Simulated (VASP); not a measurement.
## MoSe2: single-point calculation

- system: MoSe2 (slab, 3 atoms in the cell)
- method: Kohn-Sham DFT of a periodic cell, PBEsol, VASP PAW PBE potentials, recommended, no spin polarisation (VASP 6.6.1)

The structure derives from an entry of the Crystallography Open Database. It belongs to a series of runs on one base structure; here: grid = ENCUT=460 k=6x6x1 vacuum=12 LDIPOL=True ISMEAR=0 SIGMA=0.05 EDIFF=1e-07.

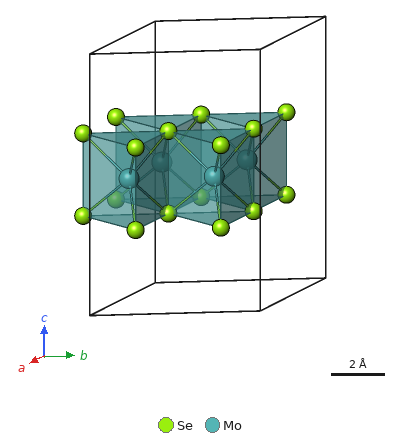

The structure (polyhedral view of the 2 × 2 repeat of the cell, with the vacuum cut short, seen slightly off an axis; polyhedra are completed across the faces of the cell).

Key numbers

| quantity | value |
| --- | --- |
| outcome | converged |
| electrons treated | 26 |
| free energy | −21.5484 eV |
| Fermi energy | −0.246 eV |
| gap on the k-point mesh | 1.45 eV |
| largest force (length of the vector) | 0.833 eV/Å |
| hardware | 1 thread of Intel Xeon (Sapphire Rapids), 256 GiB of memory available, shared host |
| wall time | 36 s |
| peak memory | 0.23 GiB |

Settings chosen away from the usual ones: grid = ENCUT=460 k=6x6x1 vacuum=12 LDIPOL=True ISMEAR=0 SIGMA=0.05 EDIFF=1e-07. The settings depart from the standard set-up of this series, which can bear on the numbers.

INCAR
```
ALGO = Normal
DIPOL = 0.5 0.5 0.500
EDIFF = 1E-7
ENCUT = 460
GGA = PS
IDIPOL = 3
ISIF = 2
ISMEAR = 0
LASPH = T
LCHARG = F
LDIPOL = T
LREAL = F
LVACPOTAV = T
LVHAR = T
LWAVE = F
NBANDS = 24
NELM = 120
PREC = Accurate
SIGMA = 0.05
```

KPOINTS
```
k-points
0
Gamma
  6 6 1
```

POSCAR
```
MoSe2
1.0
    3.2880000000      0.0000000000      0.0000000000
   -1.6440000000      2.8474915300      0.0000000000
    0.0000000000      0.0000000000     15.2250000000
Se Mo
2 1
Direct
    0.3333333333      0.6666666667      0.3940886700
    0.3333333333      0.6666666667      0.6059113300
    0.6666666667      0.3333333333      0.5000000000
```

Command:
```bash
cat potpaw_PBE.64/Se/POTCAR potpaw_PBE.64/Mo_sv/POTCAR > POTCAR
mpirun -np 1 vasp_std > vasp.out
```

OSZICAR
```
N       E                     dE             d eps       ncg     rms          rms(c)
DAV:   1     0.124065961769E+03    0.12407E+03   -0.13116E+04   432   0.808E+02
DAV:   2    -0.152643394217E+02   -0.13933E+03   -0.13477E+03   440   0.202E+02
DAV:   3    -0.225037054294E+02   -0.72394E+01   -0.71572E+01   416   0.391E+01
DAV:   4    -0.226019352369E+02   -0.98230E-01   -0.98200E-01   400   0.496E+00
DAV:   5    -0.226031114085E+02   -0.11762E-02   -0.11761E-02   440   0.523E-01    0.203E+01
DAV:   6    -0.218888903914E+02    0.71422E+00   -0.64754E+00   336   0.131E+01    0.550E+00
DAV:   7    -0.217317835908E+02    0.15711E+00   -0.35969E+00   352   0.881E+00    0.529E+00
DAV:   8    -0.215524972770E+02    0.17929E+00   -0.73760E-01   408   0.429E+00    0.893E-01
DAV:   9    -0.215499485540E+02    0.25487E-02   -0.30355E-02   384   0.838E-01    0.601E-01
DAV:  10    -0.215487168511E+02    0.12317E-02   -0.48020E-03   400   0.410E-01    0.781E-02
DAV:  11    -0.215483136938E+02    0.40316E-03   -0.44886E-04   392   0.105E-01    0.568E-02
DAV:  12    -0.215479594041E+02    0.35429E-03   -0.16720E-04   360   0.495E-02    0.317E-02
DAV:  13    -0.215478482867E+02    0.11112E-03   -0.10650E-04   408   0.408E-02    0.260E-02
DAV:  14    -0.215481416905E+02   -0.29340E-03   -0.31566E-05   360   0.269E-02    0.128E-02
DAV:  15    -0.215482678869E+02   -0.12620E-03   -0.59539E-06   392   0.105E-02    0.733E-03
DAV:  16    -0.215483869242E+02   -0.11904E-03   -0.26008E-06   368   0.693E-03    0.656E-03
DAV:  17    -0.215484328471E+02   -0.45923E-04   -0.13201E-06   368   0.392E-03    0.296E-03
DAV:  18    -0.215484396069E+02   -0.67598E-05   -0.24317E-07   320   0.211E-03    0.103E-03
DAV:  19    -0.215484412032E+02   -0.15963E-05   -0.46359E-08   312   0.669E-04    0.440E-04
DAV:  20    -0.215484414504E+02   -0.24719E-06   -0.70556E-09   296   0.234E-04    0.265E-04
DAV:  21    -0.215484414694E+02   -0.18989E-07   -0.97815E-10   272   0.147E-04
   1 F= -.21548441E+02 E0= -.21548441E+02  d E =-.554400E-32
```

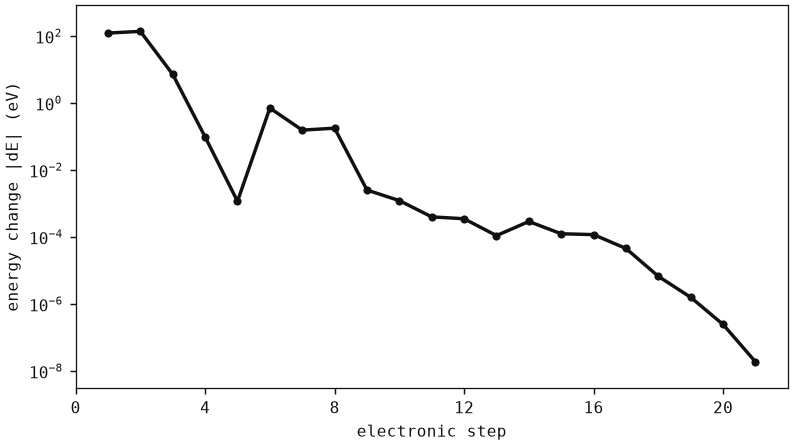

Convergence of the self-consistent field: energy change |dE| against the electronic step. It takes 21 electronic steps. The density is held fixed in the first few steps, and dE rises again when its update begins.

Parts of OUTCAR
```
EDIFF = 1E-7
   ENCUT = 460
   GGA = PS
   ISIF = 2
   ISMEAR = 0
   LASPH = T
   LREAL = F
   NELM = 120
   PREC = Accurate

 Found      7 irreducible k-points:

 Following reciprocal coordinates:
            Coordinates               Weight
  0.000000  0.000000  0.000000      1.000000
  0.166667  0.000000  0.000000      6.000000
  0.333333  0.000000  0.000000      6.000000
  0.500000  0.000000  0.000000      3.000000
  0.166667  0.166667  0.000000      6.000000
  0.333333  0.166667  0.000000     12.000000
   k-points           NKPTS =      7   k-points in BZ     NKDIM =      7   number of bands    NBANDS=     24
   number of dos      NEDOS =    301   number of ions     NIONS =      3
   total plane-waves  NPLWV =  62208
   dimension x,y,z NGX =    24 NGY =   24 NGZ =  108
   dimension x,y,z NGXF=    48 NGYF=   48 NGZF=  216
   ions per type =               2   1
   NGX,Y,Z   is equivalent  to a cutoff of  12.13, 12.13, 11.79 a.u.
   NGXF,Y,Z  is equivalent  to a cutoff of  24.27, 24.27, 23.59 a.u.
 SYSTEM =  unknown system
   PREC   = accura    normal or accurate (medium, high low for compatibility)
   ISTART =      0    job   : 0-new  1-cont  2-samecut
   ICHARG =      2    charge: 1-file 2-atom 10-const
   ISPIN  =      1    spin polarized calculation?
   LNONCOLLINEAR =      F non collinear calculations
   LSORBIT =      F    spin-orbit coupling
   LASPH  =      T    aspherical Exc in radial PAW
   ENCUT  =  460.0 eV  33.81 Ry    5.81 a.u.   5.75  5.75 26.63*2*pi/ulx,y,z
   NELM   =    120;   NELMIN=  2; NELMDL= -5     # of ELM steps
   EDIFF  = 0.1E-06   stopping-criterion for ELM
   LREAL  =      F    real-space projection
   EDIFFG = 0.1E-05   stopping-criterion for IOM
   NSW    =      0    number of steps for IOM
   IBRION =     -1    ionic relax: 0-MD 1-quasi-New 2-CG
   NFREE  =      0    steps in history (QN), initial steepest desc. (CG)
   ISIF   =      2    stress and relaxation
   ISYM   =      2    0-nonsym 1-usesym 2-fastsym
   POTIM  = 0.5000    time-step for ionic-motion
   TEBEG  =    0.0;   TEEND  =   0.0 temperature during run
   PSTRESS=    0.0 pullay stress
   NELECT =      26.0000    total number of electrons
   NUPDOWN=      -1.0000    fix difference up-down
   EMIN   =  10.00;   EMAX   =-10.00  energy-range for DOS
   EFERMI =   0.00;   METHOD = LEGACY
   ISMEAR =     0;   SIGMA  =   0.05  broadening in eV -4-tet -1-fermi 0-gaus
   EFERMI_NEDOS =   21; number of points for ismear=-14 and -15
   IALGO  =     38    algorithm
   IMIX   =      4    mixing-type and parameters
     AMIX     =   0.40;   BMIX     =  1.00
     AMIX_MAG =   1.60;   BMIX_MAG =  1.00
  volume/ion in A,a.u.               =      47.51       320.65
  Fermi-wavevector in a.u.,A,eV,Ry     =   0.928429  1.754477 11.727959  0.861981
  Thomas-Fermi vector in A             =   2.054605
   LORBIT       =      0    0 simple, 1 ext, 2 COOP (PROOUT), +10 PAW based schemes
   GGA     = PS    functional components
   LHFCALC =     F    Hartree Fock is set to
   AEXX    =    0.0000 exact exchange contribution
   IVDW    =     0    specifies the selected vdW correction
   LEPSILON=     F    determine dielectric tensor
   LRPA    =     F    only Hartree local field effects (RPA)
 non-spin polarized calculation
 Gauss-broadening in eV      SIGMA  =   0.05
  energy-cutoff  :      460.00
  volume of cell :      142.54
 maximum number of plane-waves:      3212
 NGX is ok and might be reduce to    24
   NGX = 11   NGY = 11   NGZ = 53

 dipolmoment           0.000000      0.000000     -0.000000 electrons x Angstroem

 number of electron      26.0000000 magnetization

 dipolmoment           0.000000      0.000000      0.000000 electrons x Angstroem

 Free energy of the ion-electron system (eV)
  ---------------------------------------------------
  ext. energy  EPLUGINS =         0.00000000
  ---------------------------------------------------
  free energy    TOTEN  =       -21.54844147 eV

  energy without entropy =      -21.54844147  energy(sigma->0) =      -21.54844147

 E-fermi :  -0.2463     XC(G=0):  -5.1808     alpha+bet : -5.2045

 val. band max:       -0.6580348053   @ k =   0.3333   0.3333   0.0000
 cond. band min:       0.7947000465   @ k =   0.3333   0.3333   0.0000
 fundamental gap:      1.4527348518
 Fermi energy:        -0.2462881489

 k-point     1 :       0.0000    0.0000    0.0000
  band No.  band energies     occupation
      1     -61.2843      2.00000
      2     -35.5000      2.00000
      3     -35.3135      2.00000
      4     -35.3135      2.00000
      5     -15.0393      2.00000
      6     -13.8377      2.00000
      7      -6.2278      2.00000
      8      -3.0189      2.00000
      9      -3.0189      2.00000
     10      -2.3374      2.00000
     11      -1.9320      2.00000
     12      -1.9320      2.00000
     13      -0.7499      2.00000
     14       2.3710      0.00000
     15       2.3710      0.00000
     16       2.7353      0.00000
     17       2.7353      0.00000
     18       4.1630      0.00000
     19       4.8345      0.00000
     20       5.2337      0.00000
     21       6.3935      0.00000
     22       7.9686      0.00000
     23       8.5304      0.00000
     24      10.1084      0.00000

 k-point     2 :       0.1667    0.0000    0.0000
  band No.  band energies     occupation
      1     -61.2779      2.00000
      2     -35.4846      2.00000
      3     -35.3851      2.00000
      4     -35.3298      2.00000
      5     -14.6591      2.00000
      6     -13.6506      2.00000
      7      -5.8068      2.00000
      8      -3.8463      2.00000
      9      -3.4018      2.00000
     10      -2.6333      2.00000
     11      -2.4745      2.00000
     12      -1.5543      2.00000
     13      -0.9911      2.00000
     14       1.6619      0.00000
     15       1.8306      0.00000
     16       2.1990      0.00000
     17       2.9055      0.00000
     18       4.7822      0.00000
     19       5.3448      0.00000
     20       6.4168      0.00000
     21       7.2661      0.00000
     22       8.8282      0.00000
     23       9.0707      0.00000
     24       9.2543      0.00000

 k-point     3 :       0.3333    0.0000    0.0000
  band No.  band energies     occupation
      1     -61.2651      2.00000
      2     -35.5255      2.00000
      3     -35.4537      2.00000
      4     -35.3620      2.00000
      5     -13.7617      2.00000
      6     -13.2162      2.00000
      7      -5.7901      2.00000
      8      -4.7702      2.00000
      9      -4.5646      2.00000
     10      -3.2721      2.00000
     11      -2.1472      2.00000
     12      -1.7946      2.00000
     13      -1.6445      2.00000
     14       1.4833      0.00000
     15       1.4883      0.00000
     16       2.5692      0.00000
     17       3.5551      0.00000
     18       5.9409      0.00000
     19       6.5066      0.00000
     20       6.7921      0.00000
     21       7.4493      0.00000
     22       7.5321      0.00000
     23       8.8919      0.00000
     24       9.5440      0.00000

 k-point     4 :       0.5000    0.0000    0.0000
  band No.  band energies     occupation
      1     -61.2587      2.00000
      2     -35.5945      2.00000
      3     -35.4382      2.00000
      4     -35.3780      2.00000
      5     -13.1979      2.00000
      6     -12.9563      2.00000
      7      -6.4754      2.00000
      8      -5.4765      2.00000
      9      -4.5981      2.00000
     10      -3.5929      2.00000
     11      -2.3870      2.00000
     12      -1.3615      2.00000
     13      -1.3322      2.00000
     14       1.3105      0.00000
     15       1.7844      0.00000
     16       3.1146      0.00000
     17       3.7455      0.00000
     18       4.9280      0.00000
     19       6.8447      0.00000
     20       7.0648      0.00000
     21       7.7305      0.00000
     22       8.4755      0.00000
     23       9.1628      0.00000
     24       9.2565      0.00000

 k-point     5 :       0.1667    0.1667    0.0000
  band No.  band energies     occupation
      1     -61.2683      2.00000
      2     -35.4776      2.00000
      3     -35.4615      2.00000
      4     -35.3673      2.00000
      5     -14.0122      2.00000
      6     -13.3325      2.00000
      7      -5.4512      2.00000
      8      -4.4736      2.00000
      9      -4.1904      2.00000
     10      -3.6538      2.00000
     11      -2.4857      2.00000
     12      -1.5109      2.00000
     13      -1.3907      2.00000
     14       1.1802      0.00000
     15       1.7069      0.00000
     16       1.8101      0.00000
     17       3.5424      0.00000
     18       5.7127      0.00000
     19       6.2600      0.00000
     20       7.4331      0.00000
     21       8.0866      0.00000
     22       8.7401      0.00000
     23       9.1988      0.00000
     24       9.5469      0.00000

 k-point     6 :       0.3333    0.1667    0.0000
  band No.  band energies     occupation
      1     -61.2587      2.00000
      2     -35.5596      2.00000
      3     -35.4382      2.00000
      4     -35.4140      2.00000
      5     -13.2228      2.00000
      6     -12.9487      2.00000
      7      -5.9716      2.00000
      8      -5.4508      2.00000
      9      -4.4106      2.00000
     10      -3.7471      2.00000
     11      -2.9755      2.00000
     12      -2.2252      2.00000
     13      -1.0877      2.00000
     14       1.3561      0.00000
     15       1.8333      0.00000
     16       2.5206      0.00000
     17       3.6652      0.00000
     18       5.8519      0.00000
     19       7.4321      0.00000
     20       7.5400      0.00000
     21       8.4508      0.00000
     22       8.8027      0.00000
     23       9.0283      0.00000
     24       9.6601      0.00000

 [... further k-points ...]

------------------------ aborting loop because EDIFF is reached ----------------------------------------

  FORCE on cell =-STRESS in cart. coord.  units (eV):
  Direction    XX          YY          ZZ          XY          YZ          ZX
  --------------------------------------------------------------------------------------
  -------------------------------------------------------------------------------------
  Total        0.5042303      0.5042303      2.6670020     -0.0000000      0.0000000      0.0000000
  in kB        5.6674536      5.6674536     29.9766000     -0.0000000      0.0000000      0.0000000
  external PRESSURE =      13.7705024 kB  Pullay stress =       0.0000000 kB

 VOLUME and BASIS-vectors are now :
 -----------------------------------------------------------------------------
  energy-cutoff  :      460.00
  volume of cell :      142.54
      direct lattice vectors                 reciprocal lattice vectors
     3.288000000  0.000000000  0.000000000     0.304136253  0.175593147  0.000000000
    -1.644000000  2.847491530  0.000000000     0.000000000  0.351186295  0.000000000
     0.000000000  0.000000000 15.225000000     0.000000000  0.000000000  0.065681445

 POSITION                                       TOTAL-FORCE (eV/Angst)
 -----------------------------------------------------------------------------------
     -0.00000      1.89833      6.00000         0.000000     -0.000000     -0.833489
     -0.00000      1.89833      9.22500        -0.000000     -0.000000      0.833489
      1.64400      0.94916      7.61250        -0.000000      0.000000      0.000000
 -----------------------------------------------------------------------------------
    total drift:                               -0.000000      0.000000      0.000000

  FREE ENERGIE OF THE ION-ELECTRON SYSTEM (eV)
  ---------------------------------------------------
  free  energy   TOTEN  =       -21.5484414694 eV

  energy  without entropy=      -21.5484414694  energy(sigma->0) =      -21.54844147

 vacuum level on the upper side and lower side of the slab         4.825         4.825
```

CONTCAR
```
MoSe2
   1.00000000000000
     3.2879999999999998    0.0000000000000000    0.0000000000000000
    -1.6439999999999999    2.8474915300000001    0.0000000000000000
     0.0000000000000000    0.0000000000000000   15.2249999999999996
  Se              Mo
     2     1
Direct
     0.3333333332999970    0.6666666667000030    0.3940886700000021
     0.3333333332999970    0.6666666667000030    0.6059113299999979
     0.6666666667000030    0.3333333332999970    0.5000000000000000

  0.00000000E+00  0.00000000E+00  0.00000000E+00
  0.00000000E+00  0.00000000E+00  0.00000000E+00
  0.00000000E+00  0.00000000E+00  0.00000000E+00
```
